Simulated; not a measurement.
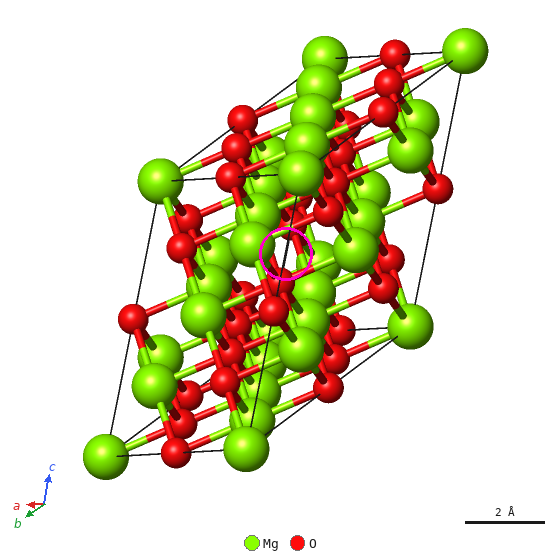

The crystal in a ball-and-stick representation, seen from a general direction. The wireframe shows the supercell. The host is MgO, in a cell of 32 sites, and the cell is neutral. A ring marks the defect's site.

> Describe the defect.

An oxygen vacancy. Around the empty site lie six Mg at about 2.1 Å.

Method: DFT PBE, scalar-relativistic, plane waves, PAW; 420 eV cutoff, k-points on a 2×2×2 grid, Gaussian smearing of 0.02 eV, collinear spins.

> Is there a net moment in the defective cell?

No net moment in this solution.

The atoms were relaxed in the host's cell with DFT PBE, scalar-relativistic, plane waves, PAW.

Time and hardware: the PBE relaxation behind this (31 atoms in its input) needed 40 s on 8 threads of Arm Neoverse V2, with a peak memory of 1.9 GiB. The machine was shared, so the time is rough. The program was a development build.
